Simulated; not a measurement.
Structure data:

```cif
data_structure
_symmetry_space_group_name_H-M 'P 1'
_symmetry_Int_Tables_number 1
_cell_length_a 4.9158
_cell_length_b 4.9158
_cell_length_c 13.0939
_cell_angle_alpha 90.000
_cell_angle_beta 90.000
_cell_angle_gamma 120.000
_cell_volume 274.02
loop_
_atom_site_label
_atom_site_type_symbol
_atom_site_fract_x
_atom_site_fract_y
_atom_site_fract_z
_atom_site_occupancy
Ti1 Ti 0.33333 0.66667 0.31758 1
Ti2 Ti 0.60405 0.00000 0.50000 1
Ti3 Ti 0.00000 0.60405 0.50000 1
Ti4 Ti 0.00000 0.00000 0.34908 1
Ti5 Ti 0.39595 0.39595 0.50000 1
Si1 Si 0.66667 0.33333 0.33333 1
Ti6 Ti 0.00000 0.00000 0.65092 1
Ti7 Ti 0.27072 0.33333 0.83333 1
Ti8 Ti 0.66667 0.93738 0.83333 1
Ti9 Ti 0.66667 0.33333 0.68242 1
Ti10 Ti 0.06262 0.72928 0.83333 1
Si2 Si 0.33333 0.66667 0.66667 1
Ti11 Ti 0.66667 0.33333 0.98425 1
Ti12 Ti 0.93738 0.66667 0.16667 1
Ti13 Ti 0.33333 0.27072 0.16667 1
Ti14 Ti 0.33333 0.66667 0.01575 1
Ti15 Ti 0.72928 0.06262 0.16667 1
Si3 Si 0.00000 0.00000 0.00000 1
```

Question: Before looking at a picture, describe the arrangement of atoms.

Answer: The stoichiometry is Ti5Si. Space group R32 (No. 155), lattice rhombohedral (trigonal R). There are 18 atoms in the cell: 15 Ti, 3 Si. Within bonding distance, the neighbour counts come to Ti 10 to 12 (mean 10.8) and Si 12. Some metal-metal contacts may not be counted.

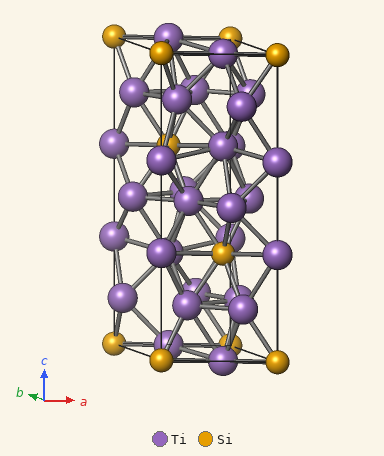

Shown here is a ball-and-stick view of the crystal, taken slightly off an axis. The conventional unit cell is drawn as a box. Colours: titanium purple, silicon orange.

The model was built from a structure listed in the Materials Project. It is drawn as it came out of a relaxation with the program, DFT LDA, scalar-relativistic, plane waves, PAW.

The LDA cell relaxation behind this (6 atoms in its input) needed 7.5 min of wall time on one thread of Intel Xeon at 2.7 GHz, with a peak memory of 0.79 GiB. The command was `dft run input.yaml --threads 1 --pin off --max-ram 2560MiB --backend cpu --events-out ev --progress --plain --runs-dir out`. The host was shared, so the time is rough. The program was a development build.
